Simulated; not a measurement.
System: C, space group P6/mmm (No. 191).

Structure:
```xyz
2
Lattice="2.4648 0.0000 0.0000 -1.2324 2.1345 0.0000 0.0000 0.0000 3.5665" Properties=species:S:1:pos:R:3 pbc="T T T"
C     0.0000    1.4230    0.0000
C     1.2324    0.7115    0.0000
```

One of the inputs:
```
crystal:
  lattice:
    - [2.4647511537, 0.0, 0.0]
    - [-1.2323755769, 2.1345371131, 0.0]
    - [0.0, 0.0, 3.5665180227]
  atoms:
    - { symbol: C, position: [0.3333333333, 0.6666666667, 0.0] }
    - { symbol: C, position: [0.6666666667, 0.3333333333, 0.0] }
basis:
  ecutwfc: 420
kpoints:
  mp_grid: { grid: [18, 18, 12] }
hamiltonian:
  xc: pbe
  dispersion: d3bj
scf:
  occupations: { method: fermi_dirac, width: 0.15 }
output:
  eigenvalues: true
phonons:
  method: dfpt
  eigenvectors: true
```

Launched with:
```bash
dft run input.yaml --threads 1 --pin off --max-ram 3072MiB --backend cpu --events-out ev --progress --plain --runs-dir out
```

How it was computed, with an electronic-structure code: mode Grüneisen parameters, minus d ln(frequency) over d ln(volume), from cells at 0.98 and 1.02 times the rest volume with shape and atoms relaxed, modes matched by rank; plane waves with PAW datasets, Γ-centred k mesh. Level: PBE with D3(BJ), no spin polarisation.

wave cutoff 420 eV; k mesh 18×18×12; occupations Fermi–Dirac; smearing width 0.15 eV; phonon method linear response; q mesh 1×1×1.

Describe the result: the mode Grüneisen parameters against frequency.

They run from 0.00 to 0.10.

```json
{"at": "(0 0 0)", "frequency (cm⁻¹)": "872.0", "γ": "0.00"}
{"at": "(0 0 0)", "frequency (cm⁻¹)": "1562.4", "γ": "0.10"}
{"at": "(0 0 0)", "frequency (cm⁻¹)": "1562.4", "γ": "0.10"}
```

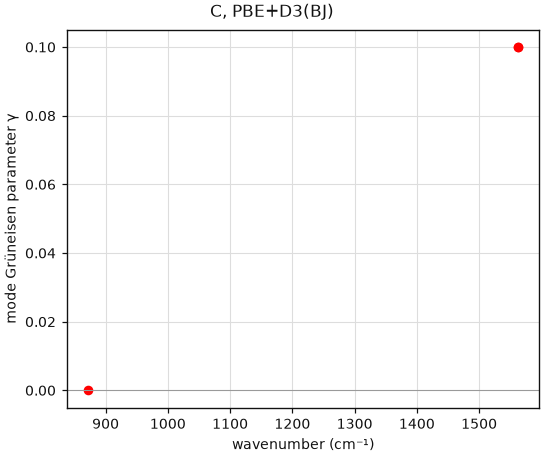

Note: metal sensitive to the k mesh.

Wall time of the runs: PBE+D3(BJ) cell relaxation (2 atoms), 4.5 s; PBE+D3(BJ) fixed-volume relaxation (2 runs, 2 atoms), 8.2 to 8.7 s each; PBE+D3(BJ) phonon run (3 runs), 10 to 12 s each. They ran on one thread of Intel Xeon 6975P-C (Granite Rapids). This isn't a like-for-like benchmark. The hosts were shared, so the times are rough. The program was a development build.
